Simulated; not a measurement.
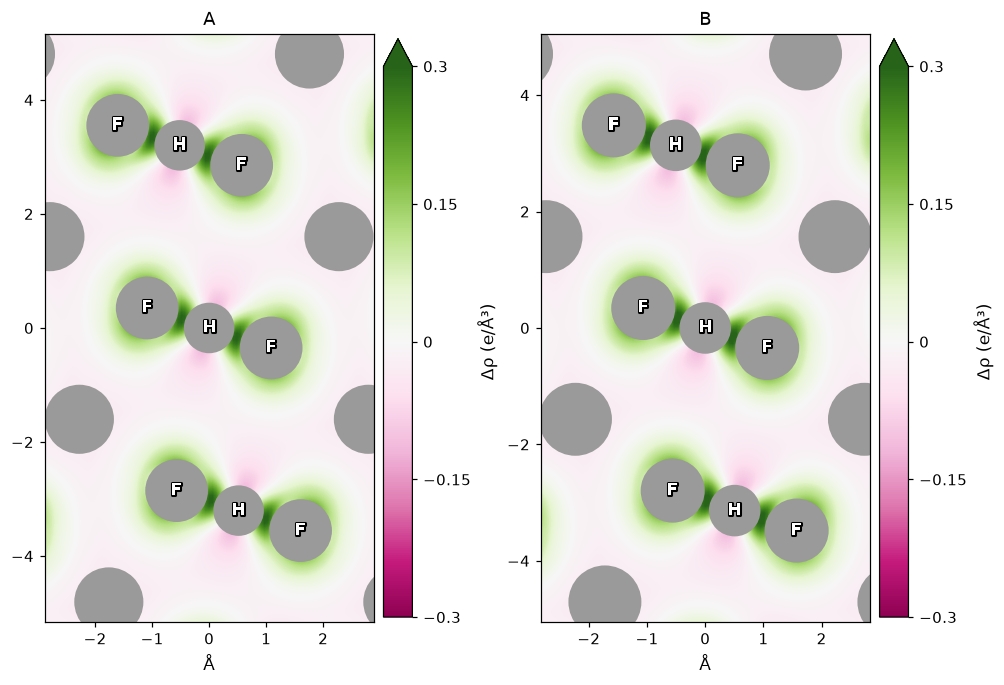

NaHF2: deformation density on the (010) plane of the conventional cell at two volumes, with the same fractional coordinates and one colour scale. Grey discs cover the cores. Panel B has 94 % of the volume of panel A.

Space group C2. The cell comes from a database of computed structures, not from a measurement.

Computed with an electronic-structure code, DFT r2SCAN, scalar-relativistic, plane waves, PAW.

What changes between the database cell and the scaled one?

Answer. The pressure is −2.7 GPa in A and 0.6 GPa in B.
Bader charges in A: Na +0.92, H +0.73 and F −0.82 e; in B: Na +0.91, H +0.73 and F −0.82 e.
The rearranged charge is 0.17 e an atom in A and 0.17 e in B.
The scaled cell isn't relaxed: forces reach 0.4 eV/Å.

Run times: of two timed runs behind this (inputs of 4 atoms), the shorter took 34 s of wall time and the longer 35 s, on one thread of Intel Xeon 6975P-C (Granite Rapids). The hosts were shared, and the program was a development build.
